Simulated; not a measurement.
Structure data:

```
CELL_PARAMETERS angstrom
2.46563 0.00000 0.00000
-1.23281 2.13417 0.00000
0.00000 0.00000 25.78427
ATOMIC_POSITIONS crystal
C 0.66670 0.33340 0.34440
C 0.33330 0.66660 0.34440
C 0.16670 0.33340 0.47595
C 0.83330 0.66660 0.47595
C 0.66670 0.33340 0.60751
C 0.33330 0.66660 0.60751
O 0.16670 0.83340 0.65560
```

**Give a crystallographic description of this input.**

The formula is C6O. The cell comprises 1 formula unit: 6 C, 1 O. O is surrounded by one C at 1.43 Å. The contacts within bonding distance build C and C2O layers parallel to (001).

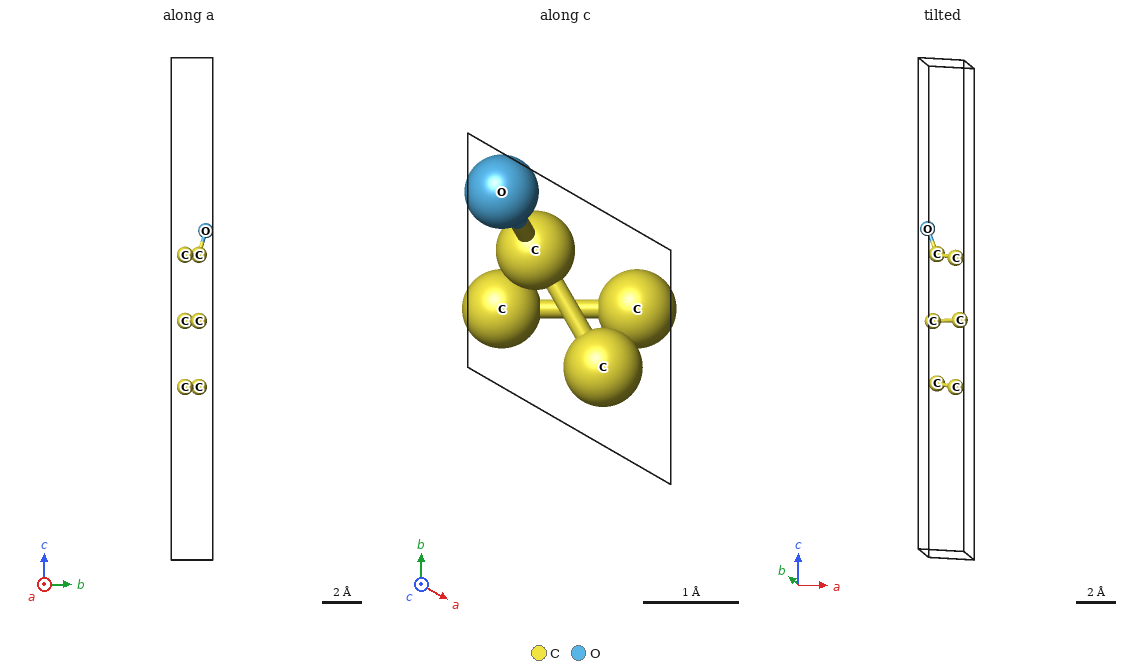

View along the a axis, along the c axis and slightly off an axis, drawn as a ball-and-stick model. Lines trace the edges of the simulation cell.

It goes back to a structure based on an entry of the Crystallography Open Database, from which, or from its relaxed cell, a slab was cut and an adsorbate added. Earlier steps of the study may have refined or changed the cell and positions. It was set up as input for a calculation with the program.

The PBE+D3(BJ) relaxation behind this (7 atoms in its input) was stopped at its time limit after 11 min of wall time on one thread of Intel Xeon Platinum 8259CL (Skylake/Cascade Lake), with a peak memory of 0.72 GiB. The host was shared with other jobs. The program was a development build.
